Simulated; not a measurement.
Cell and atoms:

```xyz
4
Lattice="2.7784 0.0000 0.0000 0.0000 2.7784 0.0000 0.0000 0.0000 7.5134" Properties=species:S:1:pos:R:3 pbc="T T T"
Al    0.0000    0.0000    3.7567
Al    1.3892    1.3892    1.6989
Al    1.3892    1.3892    5.8145
Cu    0.0000    0.0000    0.0000
```

### What crystal do these data define?

The material is Al₃Cu. The structure has P4/mmm (No. 123) symmetry and a primitive tetragonal lattice. Cell content 3 Al, 1 Cu; Z = 1. Cu is linked to eight Al and four Cu in a distorted cuboctahedral arrangement (2.60 Å to Al, 2.78 Å to Cu). Al takes two kinds of site: 1b with twelve Al in a cuboctahedral arrangement at 2.78 to 2.85 Å; 2h with eight Al and four Cu in a distorted cuboctahedral arrangement (2.78 to 2.85 Å to Al, 2.60 Å to Cu). The bonds build a three-dimensional framework.

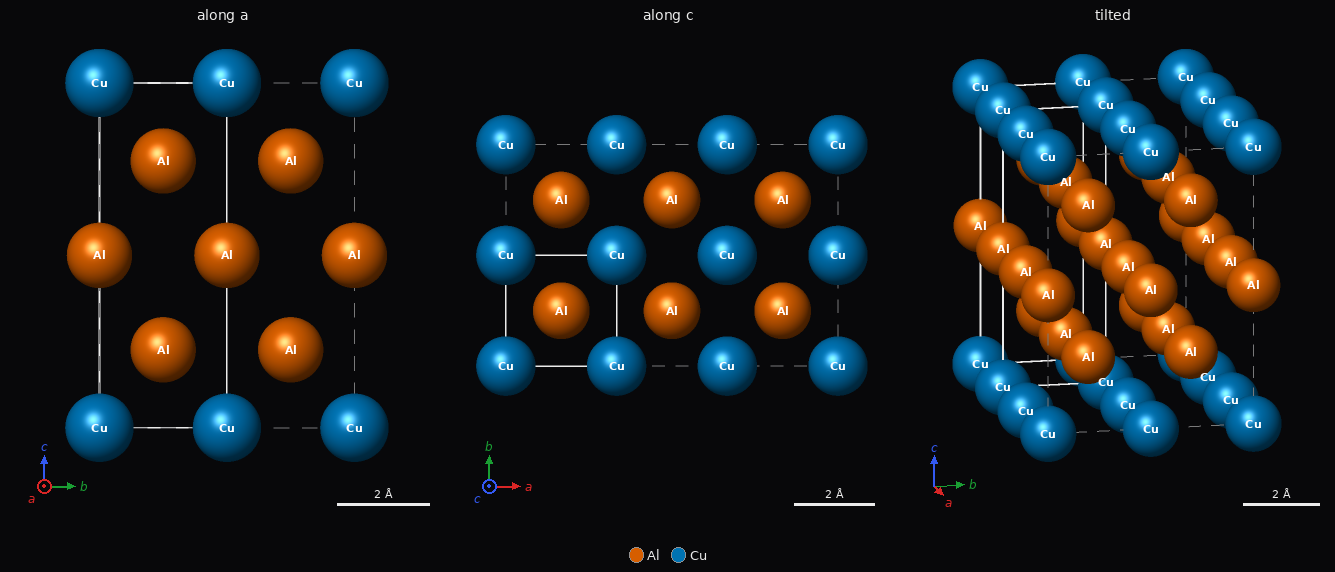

Spheres-only representation of a periodic structure, projected along the a axis, along the c axis and slightly off an axis. A 3×2×1 array of cells is drawn; the conventional unit cell has the solid edges. Colours: aluminium orange, copper blue.

The structure was taken from a structure listed in the Materials Project. Earlier steps of the study, as a rule a relaxation of our own, may have changed the cell and positions, so they can lie some per cent off the listed ones. A calculation with the program used it as input.

Run time: a run of the r2SCAN single point behind this (4 atoms in its input) took 2.5 s of wall time on one thread of AMD EPYC 9R45 (Zen 5), with a peak memory of 0.54 GiB. Launch command: `dft run input.yaml --threads 1 --pin off --max-ram 2560MiB --backend cpu --events-out ev --progress --plain --runs-dir out`. The host was shared, so the time is rough. The program was a development build.
